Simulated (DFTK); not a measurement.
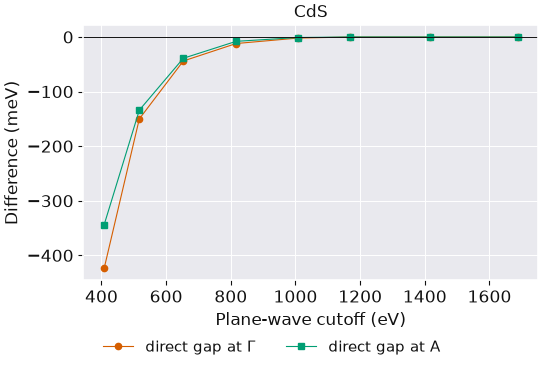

Gaps of CdS, space group P1 (No. 1), 4 atoms in the cell, atoms moved at random (a = 4.15 Å, b = 4.15 Å, c = 6.74 Å, α = 90.00°, β = 90.00°, γ = 120.00°) as the plane-wave cutoff is raised, all else fixed. The plot shows differences from the last run. In reduced coordinates of the cell that was run, A is (0, 0, 0.5). Method: LDA, cp2k.nc.sr.lda.v0_1.semicore.gth (LDA, GTH), no spin polarisation, no spin-orbit coupling, 3×3×2 k mesh, Gaussian smearing of 0.05 eV (DFTK 0.8.2).

How well are these gaps converged with the plane-wave cutoff?

Answer. The direct gap at Γ starts −424 meV from the last run and stays within 10 meV of it from 1007 eV on. The direct gap at A starts −344 meV from the last run and stays within 10 meV of it from 816.3 eV on.

```csv
plane-wave cutoff,direct gap at Γ (eV),direct gap at A (eV)
408.2 eV,0.412,2.504
517 eV,0.686,2.714
653.1 eV,0.792,2.809
816.3 eV,0.824,2.840
1007 eV,0.834,2.847
1170 eV,0.836,2.848
1415 eV,0.836,2.848
1687 eV,0.836,2.848
```

The k mesh is coarse (spacing up to 0.58 Å⁻¹), so the values aren't converged. LDA, GGA and most meta-GGA functionals understate gaps.

Timing: 8 timed runs behind this took 28 s to 4.3 min of wall time each (median 2 min), on one thread of Intel Xeon Platinum 8488C (Sapphire Rapids). Launch command: `julia --threads=1 run.jl`. The hosts were shared with other jobs, which can slow a run.
